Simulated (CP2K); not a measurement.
# Energy of ScCd along an even scaling of the cell

System: ScCd (2 atoms in the cell).
Method: Kohn-Sham DFT of a periodic cell, PBE, GTH-PBE with UZH-TZVP basis, no spin polarisation (CP2K 2026.2).

The 6 runs differ only in the geometry, by an even scaling of the cell at fixed fractional positions. The structure derives from a Materials Project entry.

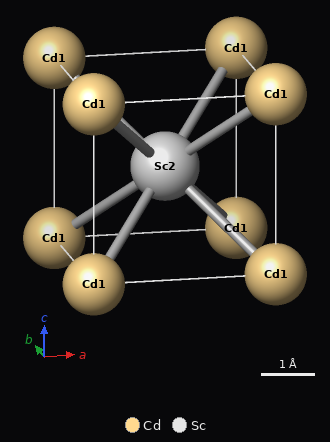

Figure 1. The structure of run 4 (ball-and-stick view of the cell of the calculation, seen slightly off an axis; atoms are numbered from 1 in the order of the input).

## Input of run 4
```
&GLOBAL
  PROJECT sccd_eos
  RUN_TYPE ENERGY_FORCE
  PRINT_LEVEL LOW
&END GLOBAL
&FORCE_EVAL
  METHOD QS
  STRESS_TENSOR ANALYTICAL
  &DFT
    BASIS_SET_FILE_NAME BASIS_MOLOPT_UZH
    POTENTIAL_FILE_NAME POTENTIAL_UZH
    WFN_RESTART_FILE_NAME previous-RESTART.kp
    &MGRID
      CUTOFF 450
      REL_CUTOFF 60
      NGRIDS 5
    &END MGRID
    &QS
      METHOD GPW
      EPS_DEFAULT 1.0E-10
    &END QS
    &KPOINTS
      SCHEME MONKHORST-PACK 8 8 8
      GAMMA_CENTERED T
      SYMMETRY T
      SYMMETRY_BACKEND SPGLIB
    &END KPOINTS
    &SCF
      SCF_GUESS RESTART
      EPS_SCF 1.0E-6
      MAX_SCF 100
      ADDED_MOS 13
      CHOLESKY OFF
      EPS_EIGVAL 1.0E-7
      &DIAGONALIZATION ON
        ALGORITHM STANDARD
      &END DIAGONALIZATION
      &MIXING ON
        METHOD BROYDEN_MIXING
        ALPHA 0.4
        BETA 1.5
        NBUFFER 8
      &END MIXING
      &SMEAR ON
        METHOD FERMI_DIRAC
        ELECTRONIC_TEMPERATURE 580.23
      &END SMEAR
    &END SCF
    &XC
      &XC_FUNCTIONAL PBE
      &END XC_FUNCTIONAL
    &END XC
    &PRINT
      &KPOINTS ON
      &END KPOINTS
      &MULLIKEN ON
      &END MULLIKEN
      &MO ON
        ENERGIES T
        OCCUPATION_NUMBERS T
        &EACH
          QS_SCF 0
        &END EACH
        ADD_LAST NUMERIC
      &END MO
    &END PRINT
  &END DFT
  &SUBSYS
    &CELL
      A 3.5496089566 0.0000000000 0.0000000000
      B 0.0000000000 3.5496089566 0.0000000000
      C 0.0000000000 0.0000000000 3.5496089566
      PERIODIC XYZ
    &END CELL
    &COORD
      SCALED
      Cd  0.0000000000 0.0000000000 0.0000000000
      Sc  0.5000000000 0.5000000000 0.5000000000
    &END COORD
    &KIND Cd
      BASIS_SET TZVP-MOLOPT-PBE-GTH-q12
      POTENTIAL GTH-PBE-q12
    &END KIND
    &KIND Sc
      BASIS_SET TZVP-MOLOPT-PBE-GTH-q11
      POTENTIAL GTH-PBE-q11
    &END KIND
    &PRINT
      &ATOMIC_COORDINATES ON
      &END ATOMIC_COORDINATES
      &CELL ON
      &END CELL
      &SYMMETRY ON
      &END SYMMETRY
    &END PRINT
  &END SUBSYS
  &PRINT
    &FORCES ON
    &END FORCES
    &STRESS_TENSOR ON
    &END STRESS_TENSOR
  &END PRINT
&END FORCE_EVAL
```

Command:
```bash
OMP_NUM_THREADS=1 cp2k.psmp -i sccd_eos.inp -o sccd_eos.out
```

Lattice vectors (Å) and fractional positions of run 4:
```
   3.549609    0.000000    0.000000
   0.000000    3.549609    0.000000
   0.000000    0.000000    3.549609
Cd  0.000000  0.000000  0.000000
Sc  0.500000  0.500000  0.500000
```

Run 2 differs from it as follows:
```diff
-      A 3.5496089566 0.0000000000 0.0000000000
-      B 0.0000000000 3.5496089566 0.0000000000
-      C 0.0000000000 0.0000000000 3.5496089566
+      A 3.4785976453 0.0000000000 0.0000000000
+      B 0.0000000000 3.4785976453 0.0000000000
+      C 0.0000000000 0.0000000000 3.4785976453
```

## Results, with one run withheld

| run | volume per atom (Å³) | free energy per atom, from the lowest run given (meV) | pressure (GPa) |
| --- | --- | --- | --- |
| 1 | 20.608 | 29.98 | 6.21 |
| 2 | 21.047 | ? | ? |
| 3 | 21.485 | 6.16 | 2.62 |
| 4 | 22.362 | 0.00 | −0.27 |
| 5 | 22.801 | 2.44 | −1.50 |
| 6 | 23.239 | 8.07 | −2.60 |

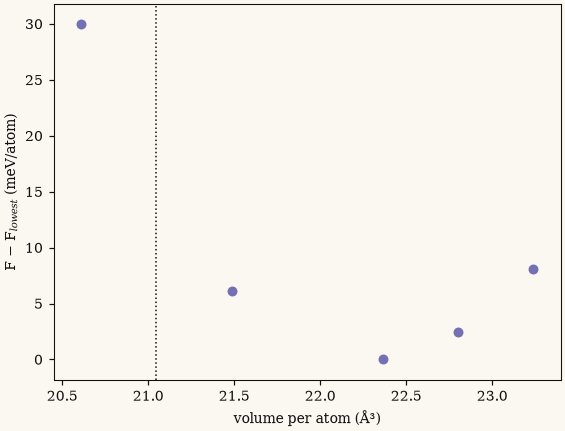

Figure 2. Free energy per atom of the runs given; the dotted line marks run 2.

Fit the runs given and predict run 2.

A cubic polynomial in V^(−2/3) (the Birch–Murnaghan form), fitted to the 5 runs given, misses them by under 0.01 meV per atom. With x = V^(−2/3) − 0.12712 Å⁻², it reads F = 0.34016 + 1051.2 x + 6.6178e+05 x² + 1.1611e+06 x³ (meV per atom). At run 2 it gives 15.61 meV per atom, and the run itself gives 15.62. The slope of the fit gives a pressure −dF/dV of 4.32 GPa there, and the run prints 4.32 GPa. The fit has its minimum at 22.273 Å³ per atom, where V d²F/dV² gives 67.2 GPa: the bulk modulus at this level, since symmetry fixes the shape and the positions.

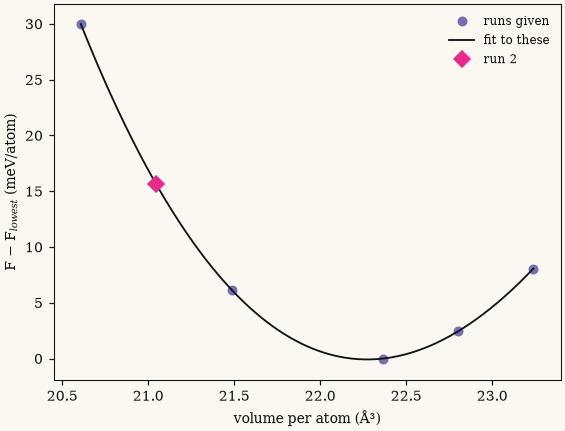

Figure 3. The fit and the withheld run.

## Some lines of the output (run 2)
```
[...]
 CELL| Volume [angstrom^3]:                                            42.093263
 CELL_REF| Volume [angstrom^3]:                                        42.093263
                        Smear method:                                FERMI_DIRAC
  Step     Update method      Time    Convergence         Total energy    Change
  Fermi energy:                                                 0.31428276662353
  Total energy:                                               -92.73121070620627
  Total energy (extrapolated to T->0):                        -92.73086811704988
 MO| E(Fermi):            0.314283 a.u.          8.552069 eV
```

Time and hardware: 6 timed runs behind this (PBE single point; inputs of 2 atoms) took 44 to 72 s of wall time each (median 67 s), on one thread of Arm Neoverse V1. The hosts were shared with other jobs, which can slow a run.
